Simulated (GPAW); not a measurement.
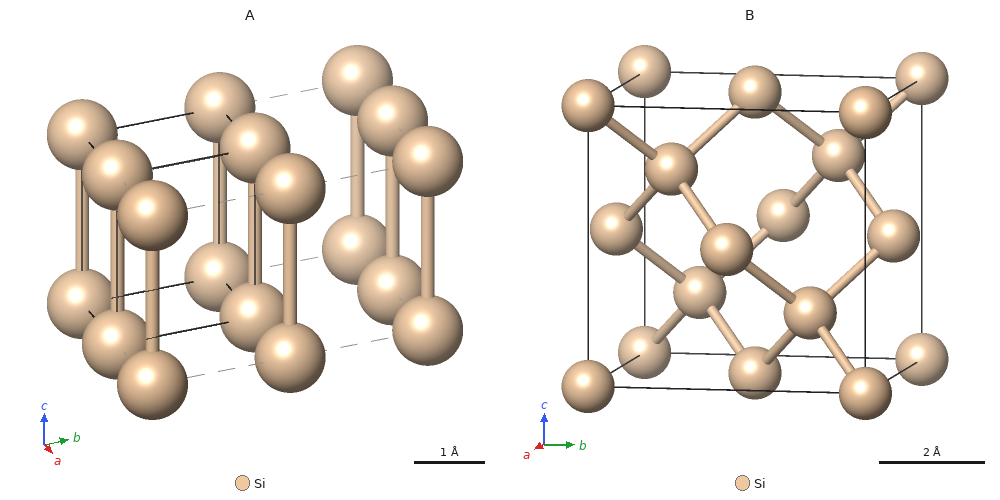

Two structures of Si, each relaxed (cell and atoms) at zero pressure; conventional cells in solid outline, small ones repeated, each panel with its own scale. Alike in all runs: GPAW 26.7.0; functional BLYP; dispersion D3(BJ); potentials PAW data sets generated in the run's folder for this functional; cutoff 600 eV; occupations fermi-dirac, width 0.05 eV; no spin polarisation; no spin-orbit coupling.

Name the structure in each panel.

Answer. A: simple hexagonal, P6/mmm; B: diamond, Fd-3m.

Rank them by energy, lowest first.

Answer. B, then A (+424 meV/atom), static energies at zero smearing.

Could pressure favour another of these structures?

Answer. A is denser (14.7 against 19.9 Å³/atom), so pressure favours it. Setting PΔV equal to ΔE at fixed volumes gives a first estimate of 13 GPa for the crossing; compression of both forms, other phases and heat would move it.

Collect the results in a table.

Answer.
| panel | space group | E − E(lowest) (meV/atom) | volume (Å³/atom) | gap (eV) |
| --- | --- | --- | --- | --- |
| B | Fd-3m | 0 | 19.9 | 0.82 |
| A | P6/mmm | 424 | 14.7 | metal |

The starts are database entries or structure types tried for this composition, and the most stable form need not be among them. Gaps are the least found among the computed k-points; where the band edges lie elsewhere, the true gap is smaller, at times by an eV.

Caveat: the grids may change between steps; semilocal functionals give gaps below the measured ones.

Timing: of two timed runs behind this (BLYP+D3(BJ) cell relaxation), the shorter needed 18 s of wall time and the longer 29 s, on one thread of Arm Neoverse N1 or Arm Neoverse V2. The hosts were shared with other jobs, which can slow a run.
